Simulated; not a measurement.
## Single-point calculation of Fe$_{15}$Co (part 1 of 3)

The run: single-point calculation of Fe$_{15}$Co (Pm-3m, 16 atoms in the cell). Method and program: DFT r2SCAN, scalar-relativistic, plane waves, PAW, spin-polarised.

The structure derives from a Materials Project entry. Figures and captions count atoms from 1; the log counts them from 0 in places.

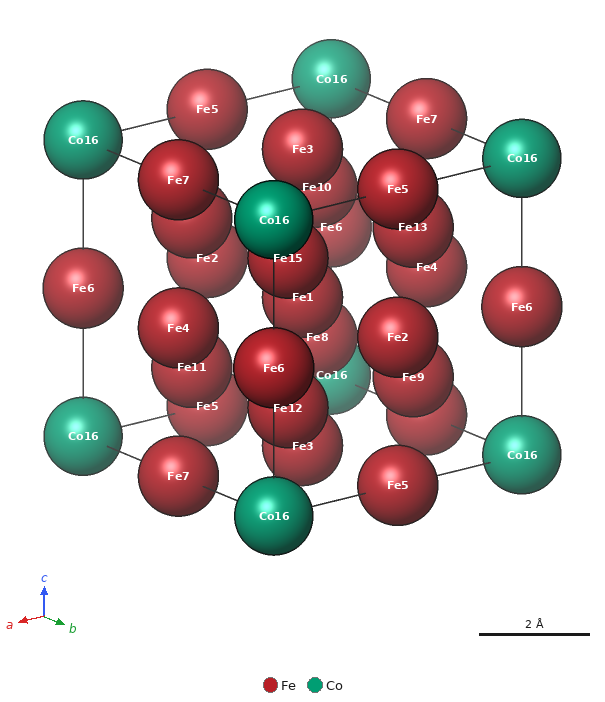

Fig. 1: The structure (spheres-only view of the cell of the calculation, seen at an oblique angle; atoms are numbered from 1 in the order of the input).

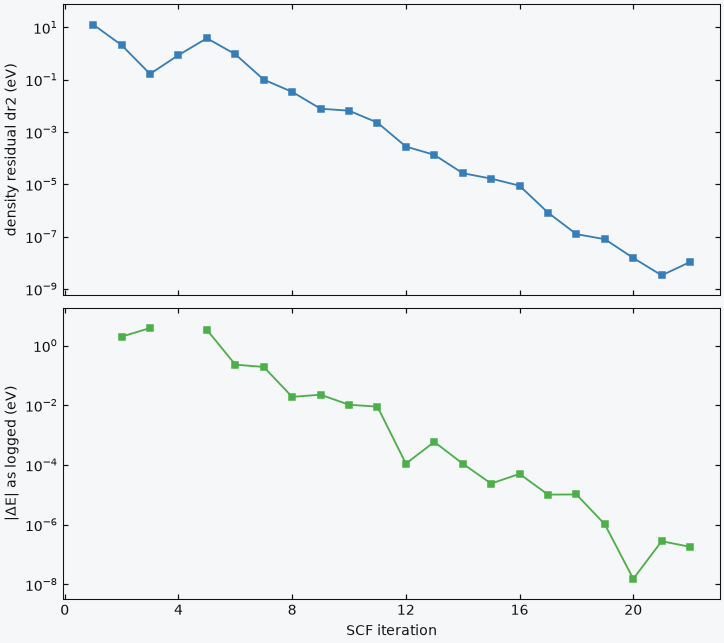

Fig. 2: Convergence of the self-consistent field: density residual dr2 and size of the energy change against the SCF iteration. The residual falls unevenly and jumps up by a factor of two or more 3 times on the way down.

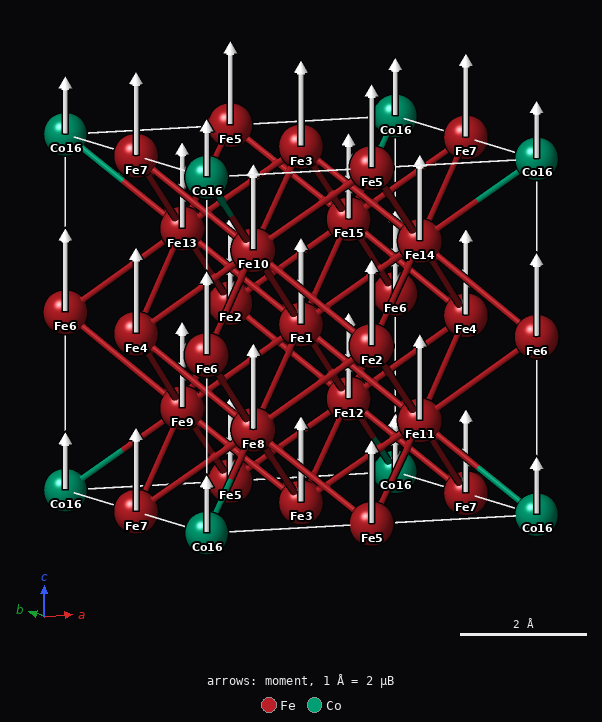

Fig. 3: Magnetic moments of the sites as white arrows (ball-and-stick view of the cell of the calculation, seen slightly off an axis; atoms are numbered from 1 in the order of the input); small moments hardly show. The run is collinear, so the axis drawn is arbitrary. Site moments: Fe1 (2.86 μB); Fe2, Fe3, Fe4, Fe8, Fe9, Fe10 and 5 more (2.85 μB); Fe5, Fe6, Fe7 (2.77 μB); Co16 (1.94 μB). They are counted near the atoms and needn't add up to the moment of the cell.

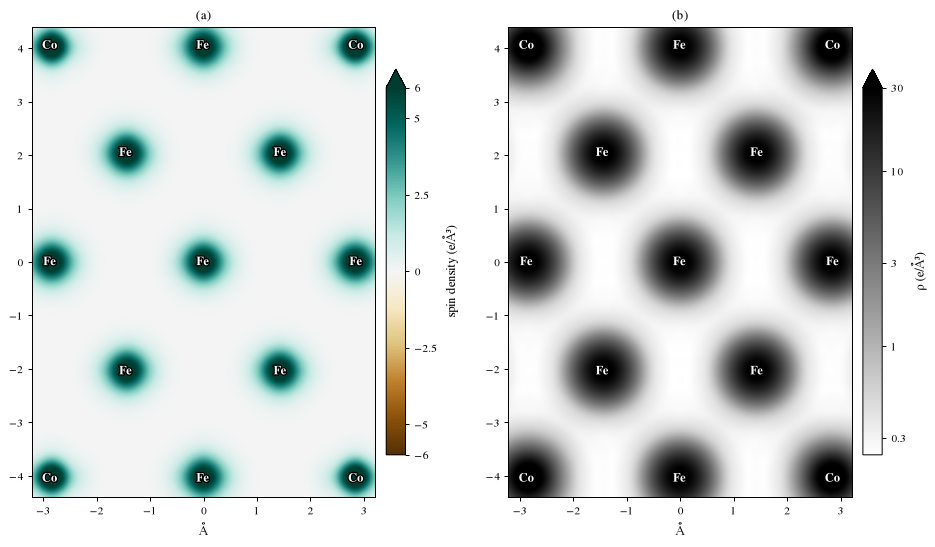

Fig. 4: (a) magnetisation density (up minus down); (b) valence electron density on the (110) plane of the conventional cell. The plane passes through Fe and Co nuclei. Fe–Co (2.46 Å): the density is about 0.34 e/Å³ at the midpoint. Fe–Fe (2.49 Å): the density is about 0.32 e/Å³ at the midpoint. Away from the nuclei the density in this plane falls to 0.24 e/Å³ at its lowest. The cell of the calculation (16 atoms) carries 42.0 μB net. In a PAW calculation such maps are meaningful between the atoms, not at the nuclei.

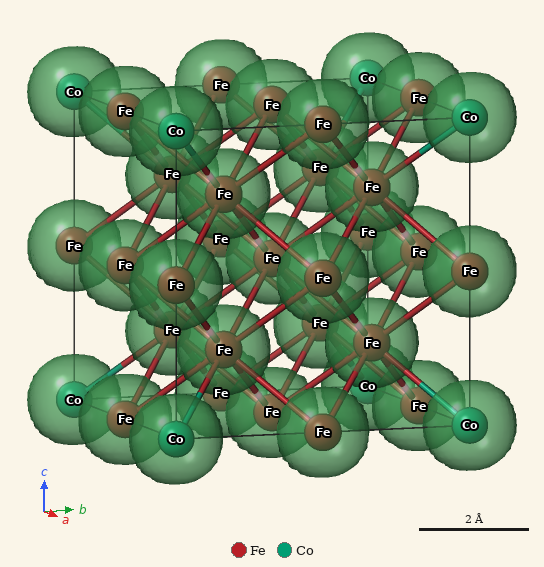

Fig. 5: Isosurface of the valence electron density at 0.8 e/Å³ (green), seen slightly off an axis. Sticks mark near contacts. The outline is the cell set on symmetry axes. At this value the density breaks into separate islands; it holds about 80 % of the electrons treated as valence (semicore included). It is pinched off along the Fe–Co (2.46 Å) and Fe–Fe (2.47 Å) contacts. On the grid the lowest density along these lines, outside the cores, is 0.34 e/Å³ (Fe–Co, 2.46 Å) and 0.33 e/Å³ (Fe–Fe, 2.47 Å).

These pictures come from the run below.

The input
```yaml
crystal:
  lattice:
    - [5.72601186, 0.0, 0.0]
    - [0.0, 5.72601186, 0.0]
    - [0.0, 0.0, 5.72601186]
  atoms:
    - { symbol: Fe, position: [0.5, 0.5, 0.5], spin: 4.0 }
    - { symbol: Fe, position: [0.5, 0.0, 0.5], spin: 4.0 }
    - { symbol: Fe, position: [0.5, 0.5, 0.0], spin: 4.0 }
    - { symbol: Fe, position: [0.0, 0.5, 0.5], spin: 4.0 }
    - { symbol: Fe, position: [0.5, 0.0, 0.0], spin: 4.0 }
    - { symbol: Fe, position: [0.0, 0.0, 0.5], spin: 4.0 }
    - { symbol: Fe, position: [0.0, 0.5, 0.0], spin: 4.0 }
    - { symbol: Fe, position: [0.24772221, 0.24772221, 0.24772221], spin: 4.0 }
    - { symbol: Fe, position: [0.24772221, 0.75227779, 0.24772221], spin: 4.0 }
    - { symbol: Fe, position: [0.24772221, 0.24772221, 0.75227779], spin: 4.0 }
    - { symbol: Fe, position: [0.75227779, 0.24772221, 0.24772221], spin: 4.0 }
    - { symbol: Fe, position: [0.75227779, 0.75227779, 0.24772221], spin: 4.0 }
    - { symbol: Fe, position: [0.24772221, 0.75227779, 0.75227779], spin: 4.0 }
    - { symbol: Fe, position: [0.75227779, 0.24772221, 0.75227779], spin: 4.0 }
    - { symbol: Fe, position: [0.75227779, 0.75227779, 0.75227779], spin: 4.0 }
    - { symbol: Co, position: [0.0, 0.0, 0.0], spin: 3.0 }
magnetization:
  spin_polarized: true
basis:
  ecutwfc: 500
  fft_grid_basis: typed
kpoints:
  mp_grid: { grid: [6, 6, 6] }
hamiltonian:
  xc: r2scan
scf:
  occupations: { method: gaussian, width: 0.05 }
output:
  forces: true
  stress: true
  eigenvalues: true
  bader: true
  write_density: true
  volumetric_format: npy
  populations: true
  elf: true
```

Run as:
```bash
dft run input.yaml --threads 4 --pin off --max-ram 8192MiB --backend cpu --events-out ev --progress --plain --runs-dir out
```

Output
```
Engine: dft, x86_64-unknown-linux-gnu
Pseudopotentials: kind: paw
Pseudopotential: Fe, paw, valence charge 16, recommended cutoff 500 eV (meta_gga), Fe.paw
Pseudopotential: Co, paw, valence charge 17, recommended cutoff 500 eV (meta_gga), Co.paw
Functional definition: r2SCAN
  parameter k0 = 0.174
  parameter k1 = 0.065
  parameter a1 = 4.9479
  exchange = r2scan_x(k0 = k0, k1 = k1, a1 = a1)
  correlation = r2scan_c
Crystal: 16 atoms, lattice volume = 187.740 Å³
Basis set: ecut = 500 eV, 4729 PW (Γ), exchange–correlation on 180×180×180 points (64 copies of the dense FFT grid, shifted against one another)
Bands: 192, of which v1, the nominal top of the filled ones, is band 129 counted from 1 (128 counted from 0)
Symmetry: 48 space group operations
Space group: Pm-3m (ITA 221), of the structure as read, at distance tolerance 5.7e-5 Å
Magnetic group: BNS 221.92 (UNI 1594), of the structure as read, at distance tolerance 5.7e-5 Å
k-points: 20 of 216
Non-local potential: Fe, projectors of the file, l = 0: 3, l = 1: 2, l = 2: 3, l = 3: 1
Non-local potential: Co, projectors of the file, l = 0: 3, l = 1: 2, l = 2: 3, l = 3: 1
PAW form: soft (Blöchl's): semilocal exchange-correlation on the pseudo side does not see the compensation charge
PAW frozen core: Fe, regenerated for the run's functional (the file was generated under x = pbe(κ = 0.804, μ = 0.2195149727645171), c = pbe(β = 0.06672455060314922))
PAW frozen core: Co, regenerated for the run's functional (the file was generated under x = pbe(κ = 0.804, μ = 0.2195149727645171), c = pbe(β = 0.06672455060314922))
PAW one-centre angular grid: Fe, 590 points (default); XC on 160 Gauss nodes
PAW one-centre angular grid: Co, 590 points (default); XC on 160 Gauss nodes
Initial density: superposition of atomic densities (chi_scale 0.1, normalization cell)
Starting moments: Σ|m| = 63 μB on 16 of 16 sites
Initial wavefunctions: pseudopotential atomic-orbital guess
Functional: x = r2scan, c = r2scan; τ floored in thin density (d = 2e-4 eV/Å³)
```

The run behind this (16 atoms in its input) took 2.9 min on 4 threads of Intel Xeon Platinum 8259CL (Skylake/Cascade Lake), with a peak memory of 2.4 GiB. The host was shared, and the program was a development build.
